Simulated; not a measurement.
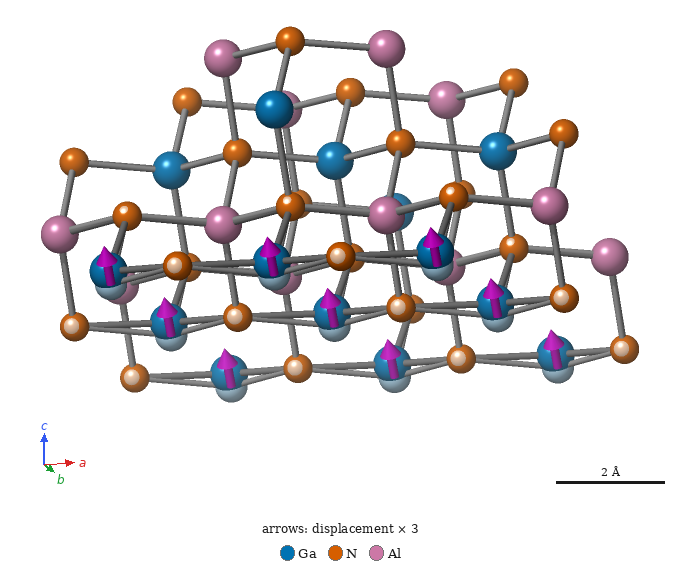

A relaxation of a slab of composition Al3Ga4N7 (cut from the P-4m2 phase). The starting structure is drawn faded, the final one solid; purple arrows show the displacements, 3 times their true length.

Style: ball-and-stick. Shown: the atoms within 5.8 Å of the atom that moves most (axes of the 2 × 2 repeat of the cell, outlined in the plane, without the vacuum), from a free direction.

Case: (1 0 0) slab, atoms relaxed. The slab is the (1 0 0) face of AlGaN2.

Theory: DFT PBEsol, scalar-relativistic, plane waves, PAW.

The input:
```yaml
crystal:
  lattice:
    - [3.1425811767, 0.0, 0.0]
    - [0.0, 4.4232052008, 0.0]
    - [0.0, 0.0, 24.42774353]
  atoms:
    - { symbol: Ga, position: [0.0, 0.0, 0.3070279492] }
    - { symbol: "N", position: [0.5, 0.7396430019, 0.3070279492] }
    - { symbol: Al, position: [0.5, 0.5, 0.3713519661] }
    - { symbol: "N", position: [0.0, 0.2603569981, 0.3713519661] }
    - { symbol: Ga, position: [0.0, 0.0, 0.4356759831] }
    - { symbol: "N", position: [0.5, 0.7396430019, 0.4356759831] }
    - { symbol: Al, position: [0.5, 0.5, 0.5] }
    - { symbol: "N", position: [0.0, 0.2603569981, 0.5] }
    - { symbol: Ga, position: [0.0, 0.0, 0.5643240169] }
    - { symbol: "N", position: [0.5, 0.7396430019, 0.5643240169] }
    - { symbol: Al, position: [0.5, 0.5, 0.6286480339] }
    - { symbol: "N", position: [0.0, 0.2603569981, 0.6286480339] }
    - { symbol: Ga, position: [0.0, 0.0, 0.6929720508] }
    - { symbol: "N", position: [0.5, 0.7396430019, 0.6929720508] }
basis:
  ecutwfc: 420
kpoints:
  mp_grid: { grid: [8, 6, 1] }
hamiltonian:
  xc: pbesol
scf:
  occupations: { method: gaussian, width: 0.05 }
output:
  forces: true
  eigenvalues: true
  write_density: true
  write_potential: true
  elf: true
  volumetric_format: npy
relax:
  adjacent_minimum: "off"
  f_tol: 0.02
  max_steps: 60
efield:
  axis: 3
  dipole_correction: true
  ramp_width: 0.04
```

Launched with:
```bash
dft run input.yaml --threads 1 --pin off --max-ram 2560MiB --backend cpu --events-out ev --progress --plain --runs-dir out
```

Q: Which element moves most?

A: Gallium: up to 0.27 Å, against 0.05 Å for nitrogen.

Q: What did the optimiser do to the structure, and how much energy did it gain?

A: The largest moves relative to the layer's centre, 0.27 Å, are those of Ga1 and Ga13. Ga1 goes at 40° to the normal (+c side). Largest moves by element: Ga 0.27 Å, N 0.05 Å, Al 0.05 Å. The cell stays as it was. Some distances before and after: Ga1–N2 1.948 → 1.836 Å, N4–Ga5 1.948 → 1.980 Å, Al3–N6 1.895 → 1.927 Å, N2–Al3 1.895 → 1.872 Å. Bond angles that change, for instance: Ga1–N2–Ga1 107.5° → 117.7°, N2–Ga1–N2 107.5° → 117.7°, Ga1–N4–Ga5 107.5° → 98.3°. The energy falls by 0.878 eV per cell of the calculation in 5 geometry steps. The largest force component goes from 2.5 to 0.016 eV/Å. Cost: 100 s on 1 thread of AMD EPYC 9R45 96-Core Processor (Zen 5) (shared host), peak memory 0.75 GiB.
